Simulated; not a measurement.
# SnO2: what the fields show

```
Sn O
1.0
    10.74662    0.00000    0.00000
     0.00000   10.74662    0.00000
     0.00000    0.00000    3.23247
Sn O
8 16
Direct
  0.83107 0.35108 0.00000
  0.33107 0.85108 0.50000
  0.14892 0.33107 0.50000
  0.64892 0.83107 0.00000
  0.35108 0.16893 0.00000
  0.85108 0.66893 0.50000
  0.16893 0.64892 0.00000
  0.66893 0.14892 0.50000
  0.15493 0.20560 0.00000
  0.65493 0.70560 0.50000
  0.20560 0.84507 0.00000
  0.70560 0.34507 0.50000
  0.34507 0.29440 0.50000
  0.84507 0.79440 0.00000
  0.79440 0.15493 0.00000
  0.29440 0.65493 0.50000
  0.54296 0.16104 0.00000
  0.04296 0.66104 0.50000
  0.33896 0.04296 0.50000
  0.83896 0.54296 0.00000
  0.16104 0.45704 0.00000
  0.66104 0.95704 0.50000
  0.45704 0.83896 0.00000
  0.95704 0.33896 0.50000
```

Space group I4/m; a cell that goes back to a database of computed crystals (as listed there, or changed since), not necessarily the ambient phase; not relaxed (largest force 0.9 eV/Å); computed pressure about −8 GPa in this cell.

All numbers below come from Kohn-Sham DFT of a periodic cell, LDA, built-in PAW.

The density is the valence pseudo-density of a PAW calculation; it isn't the true density close to the nuclei.

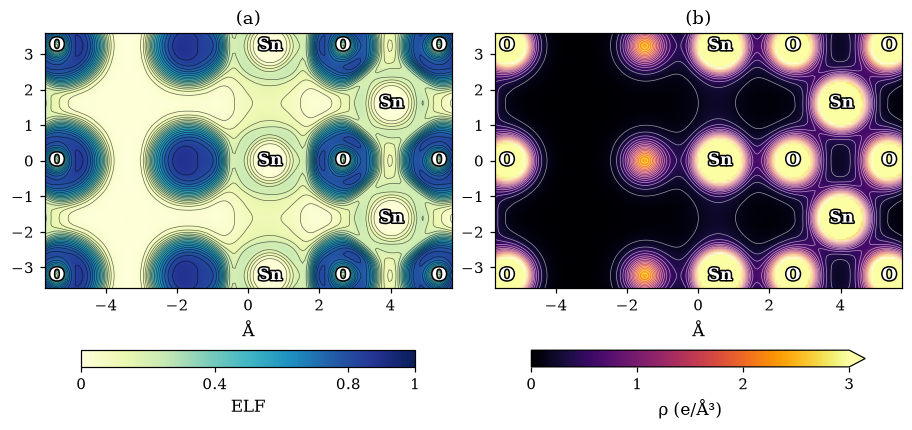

Figure 1. (a) ELF; (b) valence electron density on the (100) plane of the conventional cell.

What do the fields say about this system?

- The plane passes through Sn and O nuclei.
- Atoms just off the plane (O, 0.5 Å away) can leave unmarked features too.
- Sn–O (2.06 Å): ρ at the midpoint is about 0.67 e/Å³; the ELF peaks at about 0.80 in the valence shell of O, 0.6 Å from its nucleus, and is about 0.25 at the midpoint (no shared electron pair shows on this line).
- Sn–O (2.11 Å): ρ at the midpoint is about 0.63 e/Å³; the ELF peaks at about 0.80 in the valence shell of O, 0.6 Å from its nucleus, and is about 0.25 at the midpoint (no shared electron pair shows on this line).
- Between the atoms the lowest density in this plane is 0.006 e/Å³.
- The ELF also peaks beside O, away from the bonds: lone-pair regions.

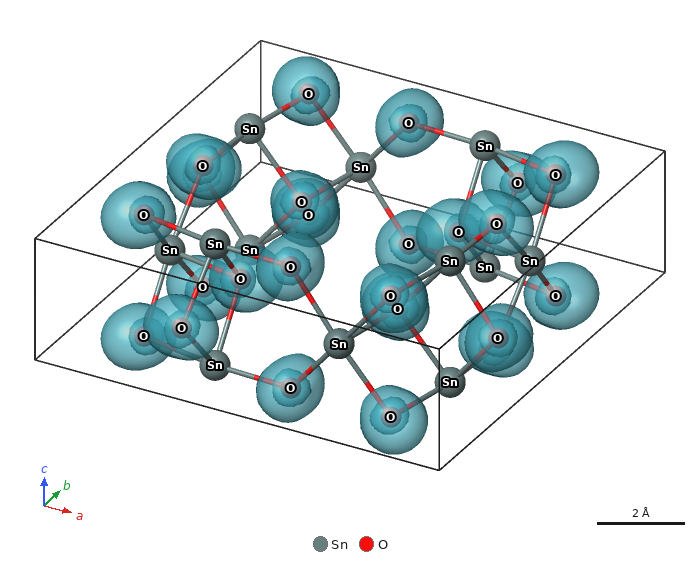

Figure 2. Isosurface of the ELF at 0.75 (cyan), seen at an oblique angle. Only the valence region is drawn (cores and ρ < 0.01 e/Å³ removed). Sticks mark near contacts.

What do the ELF domains correspond to?

At this value the surface marks out 16 regions wrapped around O (the valence shell of each), counted in one cell of 24 atoms. Any copies at cell faces, edges or corners count once.

Does the calculation make it a metal, or give it a gap?

It is gapped, with a Kohn–Sham gap of 1.6 eV on the k-point mesh (the band edges may lie off the mesh, which would make the gap smaller).

The LDA band structure behind this (12 atoms in its input) took 45 s of wall time on 4 threads of Arm Neoverse V2, with a peak memory of 1.5 GiB. The command was `dft run input.yaml --threads 4 --pin off --max-ram 11264MiB --backend cpu --events-out ev --progress --plain --runs-dir out`. The host was shared, and the program was a development build.
